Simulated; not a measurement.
The coordinates of a crystal:

```yaml
crystal:
  lattice:
    - [7.95114, 0.00000, 0.00000]
    - [-3.97557, 6.88589, 0.00000]
    - [0.00000, 0.00000, 7.84963]
  atoms:
    - { symbol: Si, position: [0.21567, 0.00000, 0.50000] }
    - { symbol: Si, position: [0.00000, 0.21567, 0.50000] }
    - { symbol: Si, position: [0.78433, 0.78433, 0.50000] }
    - { symbol: O, position: [0.80949, 0.00000, 0.50000] }
    - { symbol: O, position: [0.00000, 0.80949, 0.50000] }
    - { symbol: O, position: [0.19051, 0.19051, 0.50000] }
    - { symbol: O, position: [0.66667, 0.66685, 0.33333] }
    - { symbol: O, position: [0.33315, 0.99981, 0.33333] }
    - { symbol: O, position: [0.00019, 0.33333, 0.33333] }
    - { symbol: Si, position: [0.88234, 0.33333, 0.83333] }
    - { symbol: Si, position: [0.66667, 0.54900, 0.83333] }
    - { symbol: Si, position: [0.45100, 0.11766, 0.83333] }
    - { symbol: O, position: [0.47615, 0.33333, 0.83333] }
    - { symbol: O, position: [0.66667, 0.14282, 0.83333] }
    - { symbol: O, position: [0.85718, 0.52385, 0.83333] }
    - { symbol: O, position: [0.33333, 0.00019, 0.66667] }
    - { symbol: O, position: [0.99981, 0.33315, 0.66667] }
    - { symbol: O, position: [0.66685, 0.66667, 0.66667] }
    - { symbol: Si, position: [0.54900, 0.66667, 0.16667] }
    - { symbol: Si, position: [0.33333, 0.88234, 0.16667] }
    - { symbol: Si, position: [0.11766, 0.45100, 0.16667] }
    - { symbol: O, position: [0.14282, 0.66667, 0.16667] }
    - { symbol: O, position: [0.33333, 0.47615, 0.16667] }
    - { symbol: O, position: [0.52385, 0.85718, 0.16667] }
    - { symbol: O, position: [0.00000, 0.33352, 0.00000] }
    - { symbol: O, position: [0.66648, 0.66648, 0.00000] }
    - { symbol: O, position: [0.33352, 0.00000, 0.00000] }
```

> Work out the structure from the coordinates.

The formula is SiO2. The space group is R32 (No. 155); the lattice is rhombohedral (trigonal R). Content of the cell: 9 Si, 18 O (Z = 9). About every Si there are four O in a tetrahedral arrangement at 1.61 to 1.62 Å. The coordination shell of O holds two Si in a bent arrangement at 1.61 to 1.62 Å. The bonds build a three-dimensional framework.

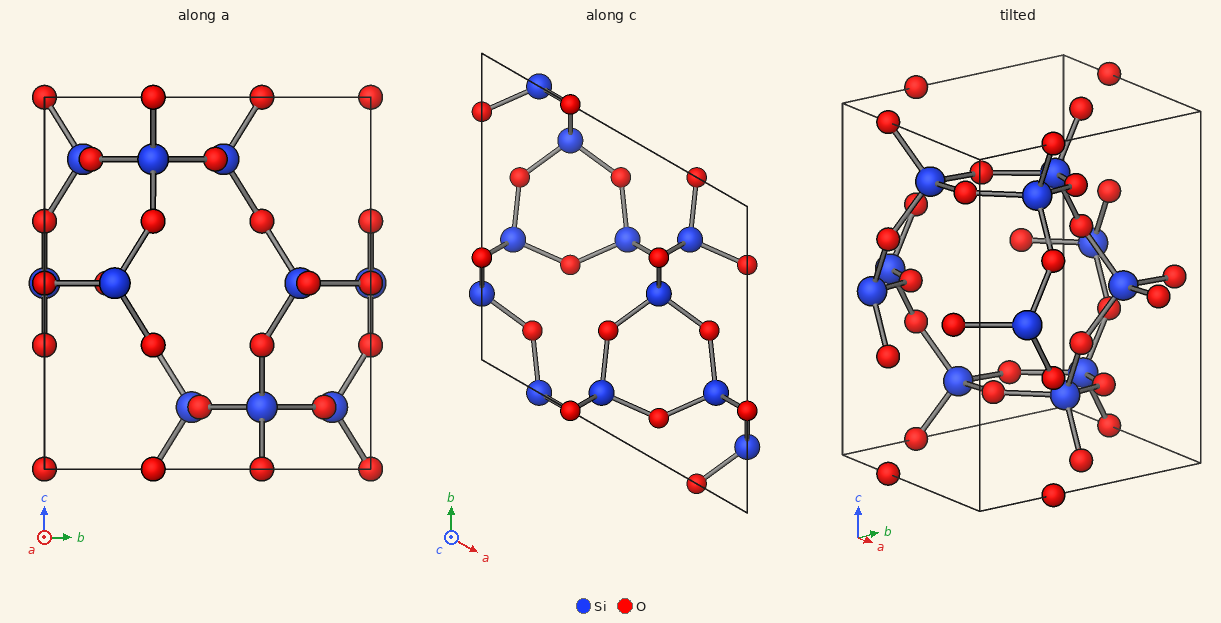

Ball-and-stick model, viewed along the a axis, along the c axis and slightly off an axis. The frame is the conventional unit cell; atoms at its boundary are shown with their periodic copies. Colours: silicon blue, oxygen red.

Starting structure: a structure listed in the Materials Project. Earlier steps of the study, as a rule a relaxation of our own, may have changed the cell and positions, so they can lie some per cent off the listed ones. It was run through an electronic-structure code as a DFT input.

A run of the LDA single point behind this (9 atoms in its input) took 9.8 s of wall time on 2 threads of virtual AMD Turin (Zen 5), with a peak memory of 0.43 GiB. Command: `dft run input.yaml --threads 2 --pin off --max-ram 5120MiB --backend cpu --events-out ev --progress --plain --runs-dir out`. The host was shared, so the time is rough. The program was a development build.
